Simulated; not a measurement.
FeSi: several calculations on one system

### Relaxation

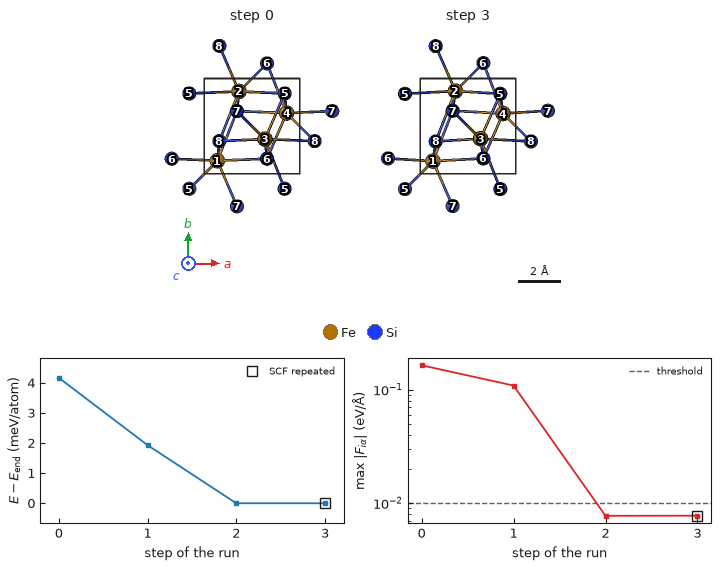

First and last geometry of a relaxation of solid FeSi (set up in P2_13), with the history of the run. A ball-and-stick model of the cell of the calculation, seen along the c axis.

Case: the database's cell, atoms relaxed.

Method: DFT PBE, scalar-relativistic, plane waves, PAW. Settings: plane-wave cutoff 420 eV; k-point mesh 8 × 8 × 8; occupations gaussian; smearing width 0.01 eV; no spin polarisation; atoms relaxed in a fixed cell; force threshold 0.01 eV/Å; at most 40 steps.

Read the history and describe the run.

Answer. It converged. After 2 accepted moves (3 points after the start) the energy has fallen by 4.2 meV per atom. Largest force component: 0.16 eV/Å at the start, 0.0077 eV/Å at the end. 1 step only repeated the SCF at the same geometry. The largest moves, 0.035 Å, are those of Fe1, Fe2, Fe3 and Fe4. Fe1 goes along [−1 −1 −1]. By element the largest moves are Fe 0.035 Å, Si 0.027 Å. The cell doesn't change. Some distances before and after: Fe1–Si6 2.551 → 2.588 Å, Fe1–Si6 (another image) 2.374 → 2.345 Å, Fe1–Si5 2.318 → 2.309 Å. The space group stays P2_13 (No. 198).

```json
{"step": "0", "E − E(0), meV/atom": "0.00", "largest force component, eV/Å": "0.1641", "note": ""}
{"step": "1", "E − E(0), meV/atom": "-2.24", "largest force component, eV/Å": "0.1087", "note": ""}
{"step": "2", "E − E(0), meV/atom": "-4.17", "largest force component, eV/Å": "0.0077", "note": ""}
{"step": "3", "E − E(0), meV/atom": "-4.17", "largest force component, eV/Å": "0.0077", "note": "same geometry, SCF repeated"}
```

### Relaxation

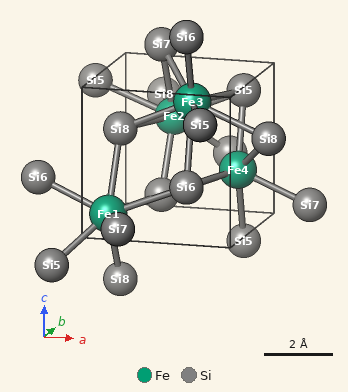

Starting structure of a crystal of FeSi (set up in P2_13) (coarse preliminary run). Style: ball-and-stick. Shown: the cell of the calculation, slightly off an axis.

Level of theory: DFT PBE, scalar-relativistic, plane waves, PAW.

The input:
```yaml
crystal:
  lattice:
    - [4.5507, 0.0, 0.0]
    - [0.0, 4.5507, 0.0]
    - [0.0, 0.0, 4.5507]
  atoms:
    - { symbol: Fe, position: [0.13652, 0.13652, 0.13652], spin: 1.14 }
    - { symbol: Fe, position: [0.36348, 0.86348, 0.63652], spin: 1.14 }
    - { symbol: Fe, position: [0.63652, 0.36348, 0.86348], spin: 1.14 }
    - { symbol: Fe, position: [0.86348, 0.63652, 0.36348], spin: 1.14 }
    - { symbol: Si, position: [0.8424, 0.8424, 0.8424] }
    - { symbol: Si, position: [0.6576, 0.1576, 0.3424] }
    - { symbol: Si, position: [0.3424, 0.6576, 0.1576] }
    - { symbol: Si, position: [0.1576, 0.3424, 0.6576] }
basis:
  ecutwfc: 420
kpoints:
  mp_grid: { grid: [4, 4, 4] }
hamiltonian:
  xc: pbe
scf:
  occupations: { method: gaussian, width: 0.1 }
output:
  forces: true
  stress: true
  eigenvalues: true
  populations: true
magnetization:
  spin_polarized: true
relax:
  adjacent_minimum: "off"
  f_tol: 0.05
  max_steps: 80
  cell: { stress_tol: 0.5 }
```

Launched with:
```bash
dft run input.yaml --threads 2 --pin off --max-ram 5120MiB --backend cpu --events-out ev --progress --plain --runs-dir out
```

Q: What does the optimiser find from here?

A: The largest moves relative to the cell, 0.010 Å, are those of Si5, Si6, Si7 and Si8. Si6 goes along [1 1 −1]. Fe stays in place. The drawn cell changes as follows: a = b = c 4.551 → 4.446 Å (−2.3 %); the volume changes by −6.8 %. Among the contacts that change: Fe1–Si6 2.374 → 2.312 Å, Fe1–Si6 (another image) 2.551 → 2.496 Å, Fe1–Si5 2.318 → 2.274 Å. The space group stays P2_13 (No. 198). Over 3 accepted moves (5 points after the start) the energy falls by 37.1 meV per atom. Largest force component: 0.056 eV/Å at the start, 0.016 eV/Å at the end. The pressure goes from −10.37 to 0.22 GPa. The line search rejected the trial step at point 2 of the run, counted from 0. At 1 point the geometry stayed and the basis and grid were re-selected for the new cell (energy shift of 0.2 meV per atom at most each time). The program noted that the starting moments weren't kept.

After the run, drawn alike:

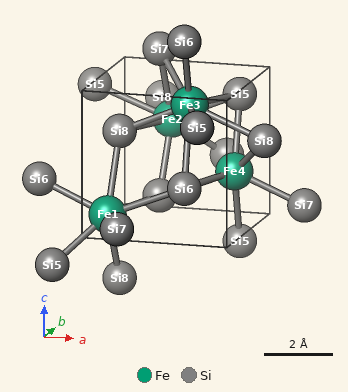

### A change

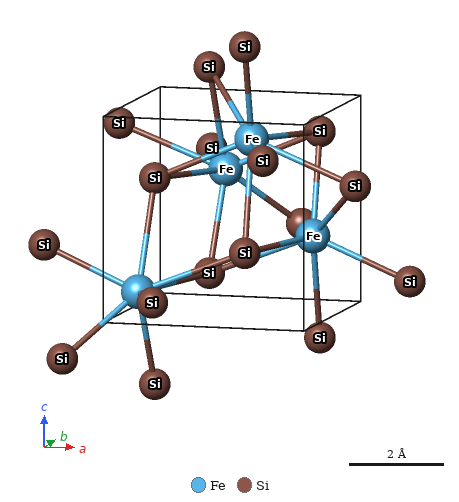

The starting point is crystalline FeSi (set up in P2_13). The picture is a ball-and-stick view of the cell of the calculation, seen slightly off an axis.

These are results of an electronic-structure code, DFT PBE, scalar-relativistic, plane waves, PAW, not measurements. Set-up: plane-wave cutoff 420 eV; k-point mesh 8 × 8 × 8; occupations gaussian; smearing width 0.01 eV; no spin polarisation.

The variant: The volume is changed by +6.0 %. The atoms are relaxed in that cell.

### What is the effect?

Energy change: +24.1 meV per atom. The pressure goes from 0.0 to −11.0 GPa. The drawn cell changes as follows: a = b = c 4.448 → 4.535 Å (+2.0 %); the volume changes by +6.0 %. The largest moves relative to the cell, 0.025 Å, are those of Fe atoms. Largest moves by element: Fe 0.025 Å, Si 0.011 Å. Some distances before and after: Fe–Si 2.502 → 2.574 Å, Fe–Si 2.275 → 2.306 Å, Fe–Si 2.310 → 2.341 Å. The space group stays P2_13 (No. 198).

The changed structure in the same view:

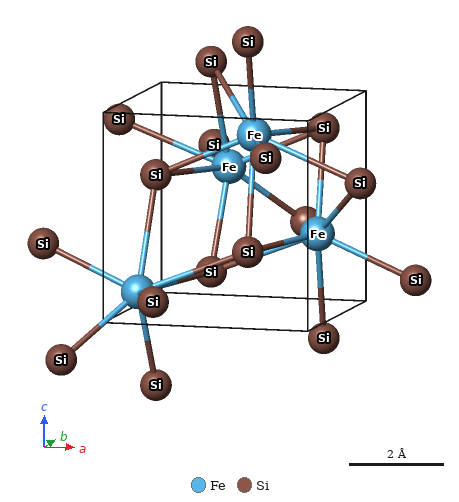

Wall-clock times with 8 atoms in the input: PBE relaxation (2 runs), 38 to 39 s each; PBE cell relaxation, 53 s; PBE single point, 2.1 min. They ran on 2 threads of Arm Neoverse V1. Each time covers all that its run computed. The hosts were shared with other jobs. The program was a development build.
